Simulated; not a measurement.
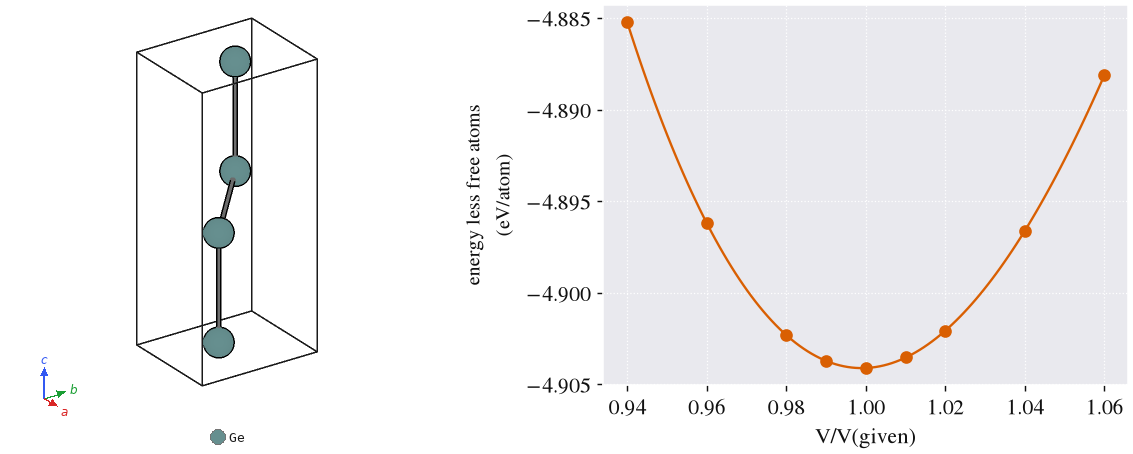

The picture above shows the energy less free atoms against V/V(given) for Ge, space group P6_3/mmc (No. 194). The conventional cell is drawn beside the plot.

Starting cell:
```cif
data_structure
_symmetry_space_group_name_H-M 'P 1'
_symmetry_Int_Tables_number 1
_cell_length_a 3.9976
_cell_length_b 3.9976
_cell_length_c 6.5994
_cell_angle_alpha 90.000
_cell_angle_beta 90.000
_cell_angle_gamma 120.000
_cell_volume 91.33
loop_
_atom_site_label
_atom_site_type_symbol
_atom_site_fract_x
_atom_site_fract_y
_atom_site_fract_z
_atom_site_occupancy
Ge1 Ge 0.66667 0.33333 0.06290 1
Ge2 Ge 0.33333 0.66667 0.56290 1
Ge3 Ge 0.66667 0.33333 0.43710 1
Ge4 Ge 0.33333 0.66667 0.93710 1
```

Computed with an electronic-structure code: periodic Kohn-Sham DFT of a crystal at fixed atoms, scaled to the stated factor times the given cell; pressure positive in compression, energy less spherical unpolarised free atoms. Level: PBEsol.

```tsv
setting	value
method	all-electron LAPW
relativity	scalar
k mesh	11×11×6
occupations	Fermi–Dirac
smearing width	0.05 eV
basis error target	1 (meV/atom)
nucleus	Gaussian
```

V(given) is 22.83 Å³/atom.

From this curve and the settings, what does the calculation give for the pressure at the same points?

The pressure falls from 4.757 GPa at V/V(given) 0.94 to −3.476 GPa at 1.06, and changes sign near 1.00.

```tsv
V/V(given)	pressure (GPa)
0.94	4.757
0.96	2.956
0.98	1.354
0.99	0.629
1.00	-0.052
1.01	-0.702
1.02	-1.321
1.04	-2.461
1.06	-3.476
```

Limits of the calculation: the atomic fractions, and in a volume scan the shape, are frozen while scaling, which makes layered, chain and framework solids too stiff.

Time and hardware: 9 timed runs behind this (inputs of 4 atoms) needed 78 s to 3 min of wall time each (median 99 s), on one thread of Arm Neoverse V2. Launch command: `dft run input.yaml --threads 1 --pin off --max-ram 6144MiB --backend cpu --events-out ev --progress --plain --runs-dir out`. The hosts were shared, and the program was a development build.
